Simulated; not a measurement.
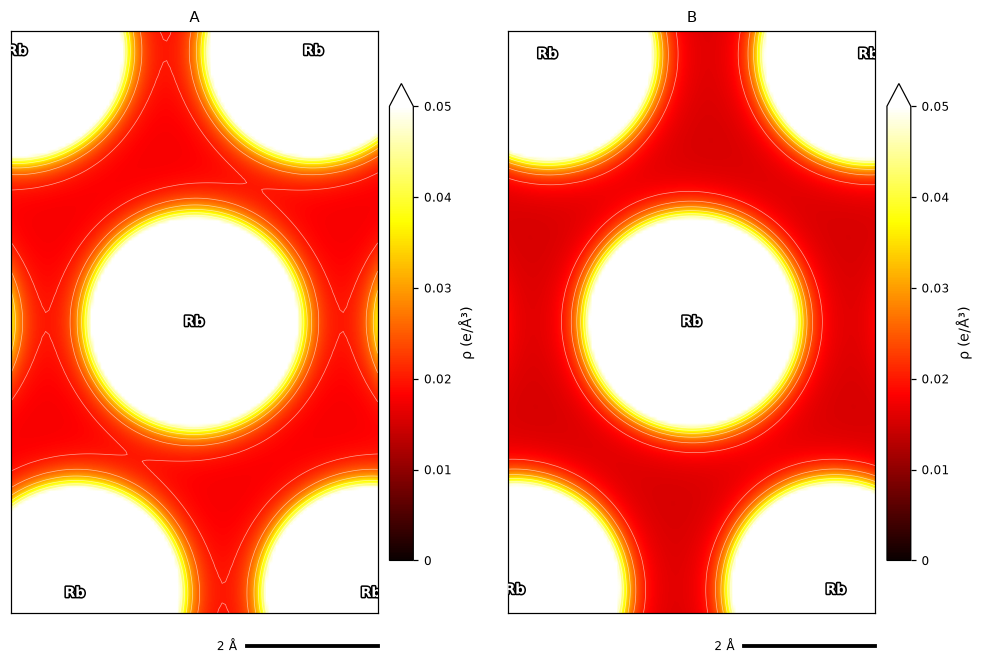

Rb. The valence pseudo-density of two cells that differ in size and shape, on the (101̄) plane of each (indices in the axes of the calculation cell), at one length scale and on one colour scale: B has 78.2 Å³ an atom and A 69.9.

Level of theory: DFT LDA, scalar-relativistic, plane waves, PAW.

In a PAW calculation such maps are meaningful between the atoms, not at the nuclei.

The larger cell:

```cif
data_structure
_symmetry_space_group_name_H-M 'P 1'
_symmetry_Int_Tables_number 1
_cell_length_a 4.8951
_cell_length_b 4.8951
_cell_length_c 4.8951
_cell_angle_alpha 123.418
_cell_angle_beta 123.418
_cell_angle_gamma 84.176
_cell_volume 78.21
loop_
_atom_site_label
_atom_site_type_symbol
_atom_site_fract_x
_atom_site_fract_y
_atom_site_fract_z
_atom_site_occupancy
Rb1 Rb 0.00000 0.00000 0.00000 1
```

The smaller cell: a = 4.517 Å, b = 4.517 Å, c = 4.517 Å, α = 113.75°, β = 113.75°, γ = 101.22°.

**What changes from the larger cell to the smaller?**

From the larger cell to the smaller, the shortest Rb–Rb contact goes from 4.64 to 4.52 Å, and the density at its midpoint from 0.02 to 0.02 e/Å³; the pressure goes from 0.0 to 0.5 GPa.

Of two timed runs behind this (LDA single point), the shorter took 6.3 s of wall time and the longer 8.1 s, on one thread of Intel Xeon Platinum 8488C (Sapphire Rapids). Launch command: `dft run input.yaml --threads 1 --pin off --max-ram 2048MiB --backend cpu --events-out ev --progress --plain --runs-dir out`. The hosts were shared, and the program was a development build.
